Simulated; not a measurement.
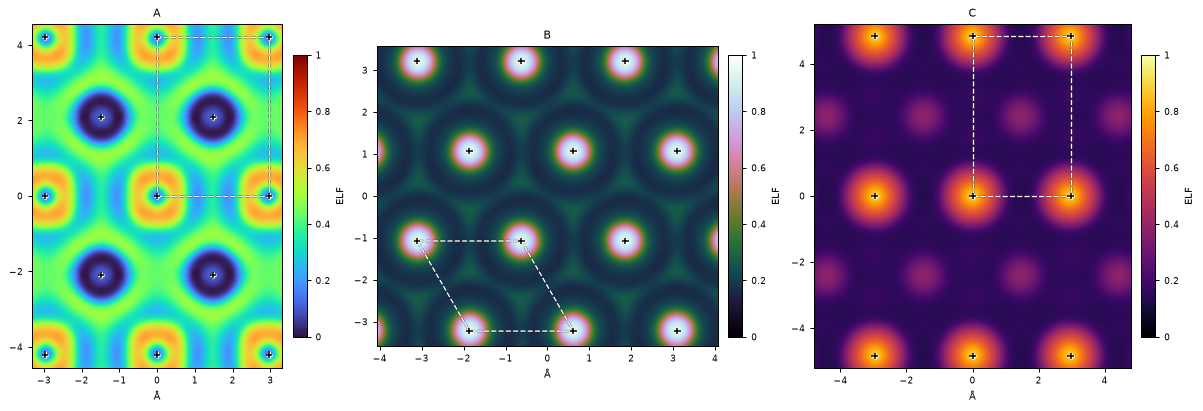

The electron localisation function of 3 systems, each on a plane through atoms (crosses mark nuclei in the plane).

The calculation used Kohn-Sham DFT of a periodic cell, PBE0, built-in PAW.

System 1: Ag, the (010) plane of the conventional cell. Space group P6₃/mmc; computed pressure about −3 GPa in this cell.

```
Ag
1.0
     2.96856    0.00000    0.00000
    -1.48428    2.57085    0.00000
     0.00000    0.00000    4.85303
Ag
2
Direct
  0.66667 0.33333 0.75000
  0.33333 0.66667 0.25000
```

System 2: Cu, the (001) plane of the conventional cell. Space group P6₃/mmc; a cell that goes back to a database of computed crystals (as listed there, or changed since), not necessarily the ambient phase; computed pressure about 18 GPa in this cell.

```
Cu
1.0
     2.48237    0.00000    0.00000
    -1.24118    2.14979    0.00000
     0.00000    0.00000    4.02862
Cu
2
Direct
  0.66667 0.33333 0.75000
  0.33333 0.66667 0.25000
```

System 3: AlRu, the (101̄) plane of the conventional cell. Space group Pm-3m.

```xyz
2
Lattice="2.9715 0.0000 0.0000 0.0000 2.9715 0.0000 0.0000 0.0000 2.9715" Properties=species:S:1:pos:R:3 pbc="T T T"
Ru    1.4858    1.4858    1.4858
Al    0.0000    0.0000    0.0000
```

### Match each panel to its system.

Panel A is system 3, AlRu: the plane holds Ru and Al. Al–Ru (2.57 Å): the ELF is about 0.35 at the midpoint. Panel B is system 2, Cu: the plane holds Cu. Cu–Cu (2.48 Å): the ELF is about 0.20 at the midpoint; no localised pair shows between them. Panel C is system 1, Ag: the plane holds Ag. Ag–Ag (2.97 Å): the ELF is about 0.15 at the midpoint (no shared electron pair shows on this line).

Timing: 3 timed runs behind this (PBE0 single point; inputs of 2 atoms) took 26 to 81 s of wall time each, on 2 threads of AMD EPYC 7R13 (Zen 3) or Intel Xeon at 2.5 GHz (Skylake/Cascade Lake), plus one NVIDIA H100 GPU for 2 of the runs. Launch command of the longest: `dft run input.yaml --threads 2 --pin off --max-ram 5632MiB --backend cpu --events-out ev --progress --plain --runs-dir out`. The hosts were shared with other jobs. The program was a development build.
